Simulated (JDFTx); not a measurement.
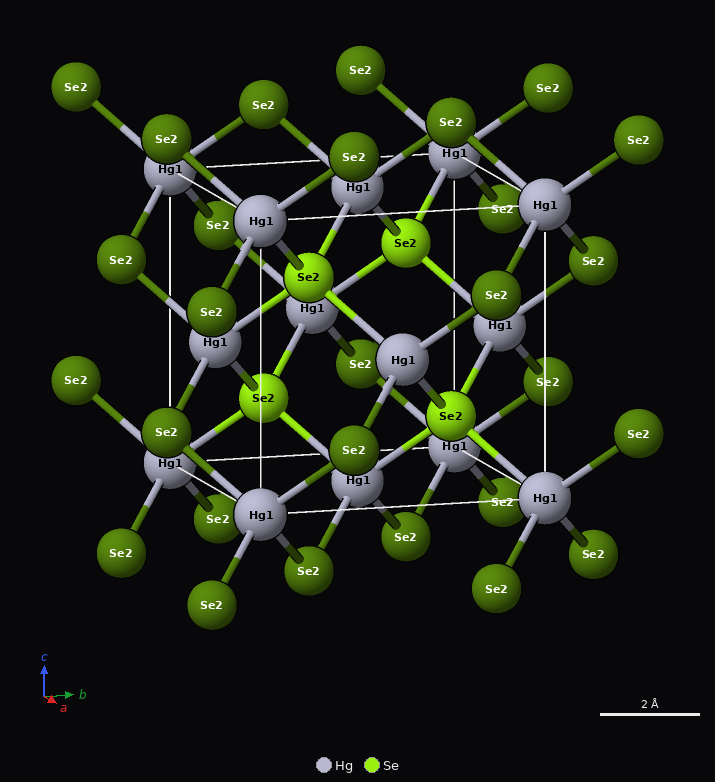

*The structure (ball-and-stick view of the cell 4 times as large as that of the calculation, set on its symmetry axes, seen slightly off an axis; neighbours outside the cell are drawn fainter; atoms are numbered from 1 in the order of the input).*

Near neighbours in the crystal (not all of them lie inside the picture): Hg has 4 Se at 2.63 Å; Se has 4 Hg at 2.63 Å.

# Electronic-structure run, with input and output: HgSe

The run: band-structure run of HgSe (F-43m, 2 atoms in the cell). Method and program: Kohn-Sham DFT of a periodic cell, r2SCAN, SG15-PBE-1.2, no spin polarisation (JDFTx 1.7.0 (patched build)).

The structure derives from an entry of the Crystallography Open Database.

### The input
```
include HgSe.lattice
coords-type Lattice
include HgSe.ionpos

ion-species pseudo/Hg.upf
ion-species pseudo/Se.upf
elec-cutoff 40 320
elec-ex-corr mgga-x-r2scan mgga-c-r2scan
elec-smearing Fermi 0.0018374661
elec-n-bands 19
electronic-minimize nIterations 30 energyDiffThreshold 1e-06
davidson-band-ratio 1.3
forces-output-coords Cartesian
include path.kpoints
symmetries none
fix-electron-density run.$VAR

dump-name bands.$VAR
dump End Ecomponents EigStats BandEigs Kpoints Forces
```

### File HgSe.lattice
```
lattice \
    0.0000000000     5.7428776927     5.7428776927 \
    5.7428776927     0.0000000000     5.7428776927 \
    5.7428776927     5.7428776927     0.0000000000
```

### File HgSe.ionpos
```
ion Hg     0.0000000000     0.0000000000     0.0000000000 1
ion Se     0.7500000000     0.7500000000     0.7500000000 1
```

### File path.kpoints
```
kpoint +0.0000000000 +0.0000000000 +0.0000000000 0.020000000000
kpoint +0.0714285714 +0.0000000000 +0.0714285714 0.020000000000
kpoint +0.1428571429 +0.0000000000 +0.1428571429 0.020000000000
kpoint +0.2142857143 +0.0000000000 +0.2142857143 0.020000000000
kpoint +0.2857142857 +0.0000000000 +0.2857142857 0.020000000000
kpoint +0.3571428571 +0.0000000000 +0.3571428571 0.020000000000
kpoint +0.4285714286 +0.0000000000 +0.4285714286 0.020000000000
kpoint +0.5000000000 +0.0000000000 +0.5000000000 0.020000000000
kpoint +0.5000000000 +0.0833333333 +0.5833333333 0.020000000000
kpoint +0.5000000000 +0.1666666667 +0.6666666667 0.020000000000
kpoint +0.5000000000 +0.2500000000 +0.7500000000 0.020000000000
kpoint +0.4375000000 +0.3125000000 +0.7500000000 0.020000000000
kpoint +0.3750000000 +0.3750000000 +0.7500000000 0.020000000000
kpoint +0.3281250000 +0.3281250000 +0.6562500000 0.020000000000
kpoint +0.2812500000 +0.2812500000 +0.5625000000 0.020000000000
kpoint +0.2343750000 +0.2343750000 +0.4687500000 0.020000000000
kpoint +0.1875000000 +0.1875000000 +0.3750000000 0.020000000000
kpoint +0.1406250000 +0.1406250000 +0.2812500000 0.020000000000
kpoint +0.0937500000 +0.0937500000 +0.1875000000 0.020000000000
kpoint +0.0468750000 +0.0468750000 +0.0937500000 0.020000000000
kpoint +0.0000000000 +0.0000000000 +0.0000000000 0.020000000000
kpoint +0.0833333333 +0.0833333333 +0.0833333333 0.020000000000
kpoint +0.1666666667 +0.1666666667 +0.1666666667 0.020000000000
kpoint +0.2500000000 +0.2500000000 +0.2500000000 0.020000000000
kpoint +0.3333333333 +0.3333333333 +0.3333333333 0.020000000000
kpoint +0.4166666667 +0.4166666667 +0.4166666667 0.020000000000
kpoint +0.5000000000 +0.5000000000 +0.5000000000 0.020000000000
kpoint +0.5250000000 +0.4500000000 +0.5250000000 0.020000000000
kpoint +0.5500000000 +0.4000000000 +0.5500000000 0.020000000000
kpoint +0.5750000000 +0.3500000000 +0.5750000000 0.020000000000
kpoint +0.6000000000 +0.3000000000 +0.6000000000 0.020000000000
kpoint +0.6250000000 +0.2500000000 +0.6250000000 0.020000000000
kpoint +0.5625000000 +0.2500000000 +0.6875000000 0.020000000000
kpoint +0.5000000000 +0.2500000000 +0.7500000000 0.020000000000
kpoint +0.5000000000 +0.2916666667 +0.7083333333 0.020000000000
kpoint +0.5000000000 +0.3333333333 +0.6666666667 0.020000000000
kpoint +0.5000000000 +0.3750000000 +0.6250000000 0.020000000000
kpoint +0.5000000000 +0.4166666667 +0.5833333333 0.020000000000
kpoint +0.5000000000 +0.4583333333 +0.5416666667 0.020000000000
kpoint +0.5000000000 +0.5000000000 +0.5000000000 0.020000000000
kpoint +0.4791666667 +0.4791666667 +0.5416666667 0.020000000000
kpoint +0.4583333333 +0.4583333333 +0.5833333333 0.020000000000
kpoint +0.4375000000 +0.4375000000 +0.6250000000 0.020000000000
kpoint +0.4166666667 +0.4166666667 +0.6666666667 0.020000000000
kpoint +0.3958333333 +0.3958333333 +0.7083333333 0.020000000000
kpoint +0.3750000000 +0.3750000000 +0.7500000000 0.020000000000
kpoint +0.6250000000 +0.2500000000 +0.6250000000 0.020000000000
kpoint +0.5833333333 +0.1666666667 +0.5833333333 0.020000000000
kpoint +0.5416666667 +0.0833333333 +0.5416666667 0.020000000000
kpoint +0.5000000000 +0.0000000000 +0.5000000000 0.020000000000
```

Hardware: 1 thread of Arm Neoverse V1, 24 GiB of memory available, shared host.

Command:
```bash
jdftx -c 1 -i bands.in -o bands.out
```

### What the program printed
```
*************** JDFTx 1.7.0 (patched build) ***************

Input parsed successfully to the following command list (including defaults):
[... the input with its defaults ...]

---------- Initializing the Grid ----------
R =
[            0      5.74288      5.74288  ]
[      5.74288            0      5.74288  ]
[      5.74288      5.74288            0  ]
unit cell volume = 378.808
G =
[  -0.547042   0.547042   0.547042  ]
[   0.547042  -0.547042   0.547042  ]
[   0.547042   0.547042  -0.547042  ]
Minimum fftbox size, Smin = [  68  68  68  ]
Chosen fftbox size, S = [  70  70  70  ]

---------- Initializing tighter grid for wavefunction operations ----------
R =
[            0      5.74288      5.74288  ]
[      5.74288            0      5.74288  ]
[      5.74288      5.74288            0  ]
unit cell volume = 378.808
G =
[  -0.547042   0.547042   0.547042  ]
[   0.547042  -0.547042   0.547042  ]
[   0.547042   0.547042  -0.547042  ]
Minimum fftbox size, Smin = [  48  48  48  ]
Chosen fftbox size, S = [  48  48  48  ]

---------- Exchange Correlation functional ----------
Initialized LibXC exchange functional 'Re-regularized SCAN exchange by Furness et al'
Initialized LibXC correlation functional 'Re-regularized SCAN correlation by Furness et al'

---------- Setting up pseudopotentials ----------
Width of ionic core gaussian charges (only for fluid interactions / plotting) set to 0

Reading pseudopotential file 'pseudo/Hg.upf':
  'Hg' pseudopotential, 'PBE' functional
  Generated using ONCVPSP code by D. R. Hamann
  20 valence electrons, 0 orbitals, 8 projectors, 602 radial grid points, with lMax = 3
  Core radius for overlap checks: 2.90 bohrs.

Reading pseudopotential file 'pseudo/Se.upf':
  'Se' pseudopotential, 'PBE' functional
  Generated using ONCVPSP code by D. R. Hamann
  6 valence electrons, 0 orbitals, 6 projectors, 602 radial grid points, with lMax = 2
  Core radius for overlap checks: 2.56 bohrs.

Initialized 2 species with 2 total atoms.

Folded 50 k-points by 1x1x1 to 50 k-points.

---------- Setting up k-points, bands, fillings ----------
No reducable k-points.
Computing the number of bands and number of electrons
Calculating initial fillings.
nElectrons:  26.000000   nBands: 19   nStates: 50

----- Setting up reduced wavefunction bases (one per k-point) -----
average nbasis = 4578.420 , ideal nbasis = 4577.229

---------- Setting up ewald sum ----------
Optimum gaussian width for ewald sums = 2.608316 bohr.
Real space sum over 1331 unit cells with max indices [  5  5  5  ]
Reciprocal space sum over 2197 terms with max indices [  6  6  6  ]

---------- Allocating electronic variables ----------
Reading n from file 'run.n' ... done
Reading tau from file 'run.tau' ... done
Initializing wave functions:  (No orbitals for LCAO)  bandwidth-limited random numbers

----------- Band structure minimization -------------
Minimization will be done independently for each quantum number.

---- Minimization of quantum number:     0  [ +0.0000000 +0.0000000 +0.0000000 ]  0.040000000 ----
BandDavidson: Iter:   0  Eband: +0.375859303263301
BandDavidson: Iter:   1  Eband: -0.024403163724465  dEband: -4.002625e-01
BandDavidson: Iter:   2  Eband: -0.204165657117677  dEband: -1.797625e-01
BandDavidson: Iter:   3  Eband: -0.251201493843331  dEband: -4.703584e-02
[... 740 lines of inner loops ...]
BandDavidson: Iter:  10  Eband: -0.258509391952095  dEband: -1.532818e-06
BandDavidson: Iter:  11  Eband: -0.258509950748512  dEband: -5.587964e-07
BandDavidson: Converged (dEband<1.000000e-06)
	FillingsUpdate:  mu: +0.285429152  nElectrons: 26.000000
WARNING: these k-points are no uniform mesh, so that mu and the fillings of partly filled bands are only those of these points: take mu from the calculation that made the density or potential.

Dumping 'bands.eigStats' ...
	eMin: -4.044061 at state 44 ( [ +0.395833 +0.395833 -0.291667 ] spin 0 )
	HOMO: +0.283589 at state 20 ( [ +0.000000 +0.000000 +0.000000 ] spin 0 )
	mu  : +0.285429
	LUMO: +0.298704 at state 19 ( [ +0.046875 +0.046875 +0.093750 ] spin 0 )
	eMax: +0.760092 at state 9 ( [ +0.500000 +0.166667 -0.333333 ] spin 0 )
	HOMO-LUMO gap: +0.015116
	Optical gap  : +0.016348 at state 19 ( [ +0.046875 +0.046875 +0.093750 ] spin 0 )
Done!
```

### Key numbers

- outcome: converged
- space group (tolerance 0.01 Å): F-43m (216)
- electrons treated: 26
- Fermi energy: 7.751 eV
- gap on the band path: 0.00 eV
- wall time: 4.1 min
- peak memory: 0.16 GiB

The settings depart from the standard set-up of this series, which can bear on the numbers. Points of doubt noted for this run: coarse mesh; metagga forces on grid. Spin–orbit coupling is left out, which matters for Hg.
